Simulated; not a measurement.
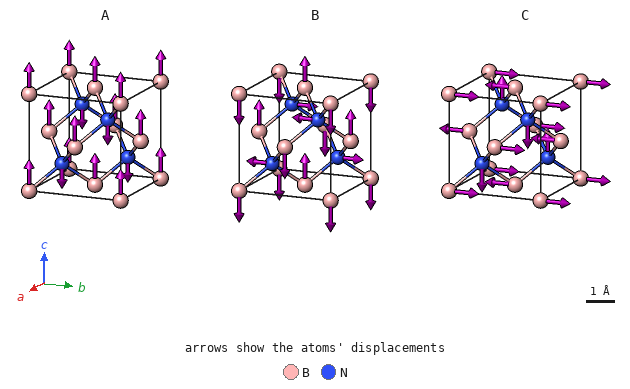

Three modes of solid BN at the zone centre of a doubled cell, in no order (one member of each degenerate set). The purple arrows give the relative displacements of the atoms. A ball-and-stick model of the conventional cell (2 times the calculation's cell), seen slightly off an axis. Lengths and directions refer to the drawn axes.

Computed with DFT r2SCAN, scalar-relativistic, plane waves, PAW. (plane-wave cutoff 500 eV; k-point mesh 10 × 10 × 6; occupations gaussian; smearing width 0.05 eV; no spin polarisation)

Frequencies are those without the non-analytic (LO–TO) term.

Order them from the lowest to the highest frequency (imaginary ones first).

B (717 cm⁻¹), C (897 cm⁻¹), A (1044 cm⁻¹). B, doubly degenerate: Atoms of one kind move against one another, with no net shift of any sublattice; it mainly bends the B–N bonds; the kinetic energy is shared as B 52 %, N 48 %. C, doubly degenerate: Atoms of one kind move against one another, with no net shift of any sublattice; of the bonds it mainly stretches B–N, some lengthening while others shorten; the kinetic energy is shared as N 52 %, B 48 %. A, triply degenerate: The B sublattice moves against the N sublattice, along c; the kinetic energy is shared as B 56 %, N 44 %.

The r2SCAN phonon run behind this needed 27 s of wall time on 2 threads of Arm Neoverse V1, with a peak memory of 0.51 GiB. Command: `dft run input.yaml --threads 2 --pin off --max-ram 5120MiB --backend cpu --events-out ev --progress --plain --runs-dir out`. The host was shared, and the program was a development build.
